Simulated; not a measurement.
A series of calculations on Hf

**1. Relaxation**

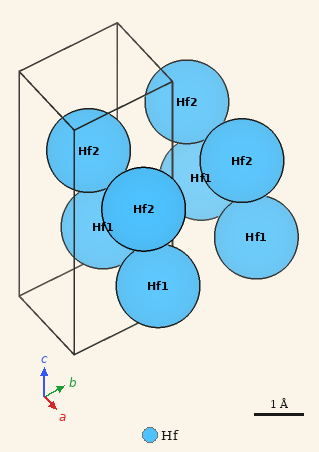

Solid Hf (set up in P6_3/mmc), before the relaxation. A spheres-only model of the cell of the calculation, repeated 2 × 2 × 1 with one cell outlined, seen from a free direction.

Method: DFT PBE, scalar-relativistic, plane waves, PAW.

The input:
```yaml
crystal:
  lattice:
    - [3.19238463, 0.0, 0.0]
    - [-1.59619232, 2.76468619, 0.0]
    - [0.0, 0.0, 5.04504164]
  atoms:
    - { symbol: Hf, position: [0.33333333, 0.66666667, 0.25] }
    - { symbol: Hf, position: [0.66666667, 0.33333333, 0.75] }
basis:
  ecutwfc: 420
kpoints:
  mp_grid: { grid: [18, 18, 8] }
hamiltonian:
  xc: pbe
scf:
  occupations: { method: gaussian, width: 0.1 }
output:
  forces: true
  stress: true
  eigenvalues: true
  write_density: true
  write_potential: true
  elf: true
  volumetric_format: npy
relax:
  adjacent_minimum: "off"
  f_tol: 0.005
  max_steps: 80
  cell: { stress_tol: 0.05 }
```

Run as
```bash
dft run input.yaml --threads 4 --pin off --max-ram 8192MiB --backend cpu --events-out ev --progress --plain --runs-dir out
```

Predict the outcome.

Answer. After 1 accepted move (3 points after the start) the energy has fallen by 2.2 meV per cell of the calculation. All forces vanish by symmetry, so only the cell relaxes. Pressure: 1.32 GPa at the start and −0.03 GPa at the end. The line search rejected the trial step at point 1 of the run, counted from 0. At 1 point the geometry stayed and the basis and grid were re-selected for the new cell (energy shift of 0.2 meV per cell of the calculation at most each time). The atoms keep their places relative to the cell (all moves are under 0.005 Å). The drawn cell changes as follows: a = b 3.192 → 3.205 Å (+0.4 %), c 5.045 → 5.068 Å (+0.5 %); the volume changes by +1.2 %. Near-neighbour distances that change, for instance: Hf1–Hf2 3.124 → 3.138 Å, Hf1–Hf1 3.192 → 3.205 Å. The space group stays P6_3/mmc (No. 194).

Step by step:

```json
{"step": "0", "E − E(0), meV/atom": "0.00", "pressure, GPa": "1.32", "volume, Å³/atom": "22.264", "note": ""}
{"step": "1", "E − E(0), meV/atom": "1.32", "pressure, GPa": "-1.80", "volume, Å³/atom": "22.926", "note": "rejected"}
{"step": "2", "E − E(0), meV/atom": "-1.03", "pressure, GPa": "-0.03", "volume, Å³/atom": "22.539", "note": ""}
{"step": "3", "E − E(0), meV/atom": "-1.10", "pressure, GPa": "-0.03", "volume, Å³/atom": "22.539", "note": "same geometry, new basis"}
```

**2. Relaxation**

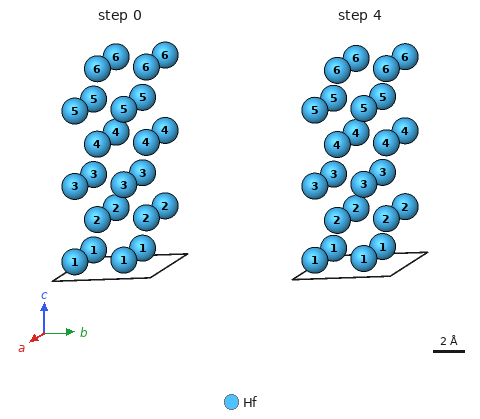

The structure of a slab of composition Hf (cut from the P6_3/mmc phase) before (left) and after (right) a relaxation, at one scale.

The picture is a spheres-only view of the 2 × 2 repeat of the cell, outlined in the plane, without the vacuum, seen slightly off an axis.

Case: (0 0 1) slab, atoms relaxed. The slab is the (0 0 1) face of Hf.

All numbers below come from DFT PBE, scalar-relativistic, plane waves, PAW. Settings: plane-wave cutoff 420 eV; k-point mesh 12 × 12 × 1; occupations gaussian; smearing width 0.1 eV; no spin polarisation; dipole correction; atoms relaxed in a fixed cell; force threshold 0.02 eV/Å; at most 60 steps.

Summarise the run.

Answer. After 3 accepted moves (4 points after the start) the energy has fallen by 0.126 eV per cell of the calculation. Largest force component: 0.74 eV/Å at the start, 0.0018 eV/Å at the end. The line search rejected the trial step at point 1 of the run, counted from 0. The largest moves relative to the structure's centre, 0.11 Å, are those of Hf1 and Hf6. Hf6 goes along the normal (−c). The lattice vectors keep their values. Some distances before and after: Hf1–Hf2 3.138 → 3.007 Å, Hf2–Hf3 3.138 → 3.201 Å, Hf3–Hf4 3.138 → 3.100 Å. The run took 72 s on 4 threads of Arm Neoverse V2, on a shared host, peak memory 0.96 GiB.

**3. A change**

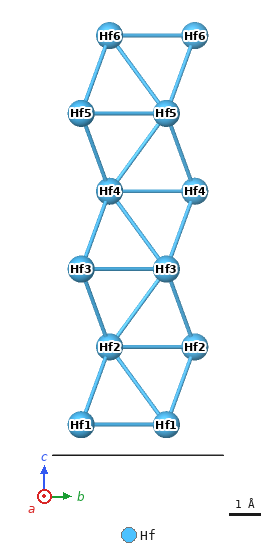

This is a (0 0 1) slab of Hf as cut from the relaxed bulk. The picture is a ball-and-stick view of the 2 × 2 repeat of the cell, outlined in the plane, without the vacuum, seen along the a axis.

Theory: DFT PBE, scalar-relativistic, plane waves, PAW. Set-up: plane-wave cutoff 420 eV; occupations gaussian; smearing width 0.1 eV; no spin polarisation. The k-mesh is chosen for each cell (12×12×7, 12×12×1).

Change: The atoms of the slab are relaxed at the bulk's in-plane cell.

Input
```yaml
crystal:
  lattice:
    - [3.2046131816, 0.0, 0.0]
    - [-1.6023065908, 2.7752764246, 0.0]
    - [0.0, 0.0, 27.6711822464]
  atoms:
    - { symbol: Hf, position: [0.6666666667, 0.3333333333, 0.2710400999] }
    - { symbol: Hf, position: [0.3333333333, 0.6666666667, 0.3626240599] }
    - { symbol: Hf, position: [0.6666666667, 0.3333333333, 0.45420802] }
    - { symbol: Hf, position: [0.3333333333, 0.6666666667, 0.54579198] }
    - { symbol: Hf, position: [0.6666666667, 0.3333333333, 0.6373759401] }
    - { symbol: Hf, position: [0.3333333333, 0.6666666667, 0.7289599001] }
basis:
  ecutwfc: 420
kpoints:
  mp_grid: { grid: [12, 12, 1] }
hamiltonian:
  xc: pbe
scf:
  occupations: { method: gaussian, width: 0.1 }
output:
  forces: true
  eigenvalues: true
  write_density: true
  write_potential: true
  elf: true
  volumetric_format: npy
relax:
  adjacent_minimum: "off"
  f_tol: 0.02
  max_steps: 60
efield:
  axis: 3
  dipole_correction: true
  ramp_width: 0.04
```

Run as
```bash
dft run input.yaml --threads 4 --pin off --max-ram 8192MiB --backend cpu --events-out ev --progress --plain --runs-dir out
```

**Predict the response.**

The surface energy (mean of the two faces) falls from 1.85 to 1.74 J/m². The top spacing, between the Hf and Hf planes, goes from 2.53 to 2.37 Å (−6.5 %), the bottom one (Hf to Hf) from 2.53 to 2.37 Å (−6.5 %). The cell stays as it was. The largest moves relative to the structure's centre, 0.11 Å, are those of Hf1 and Hf6. Hf6 goes along the normal (−c). Among the bonded contacts that change: Hf–Hf 3.138 → 3.007 to 3.201 Å.

Drawn alike, the variant:

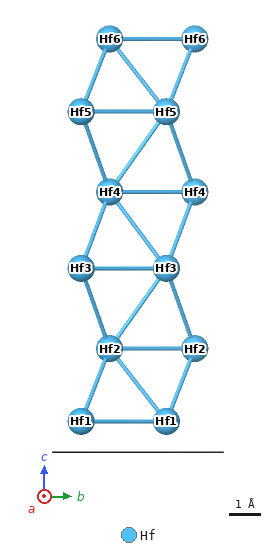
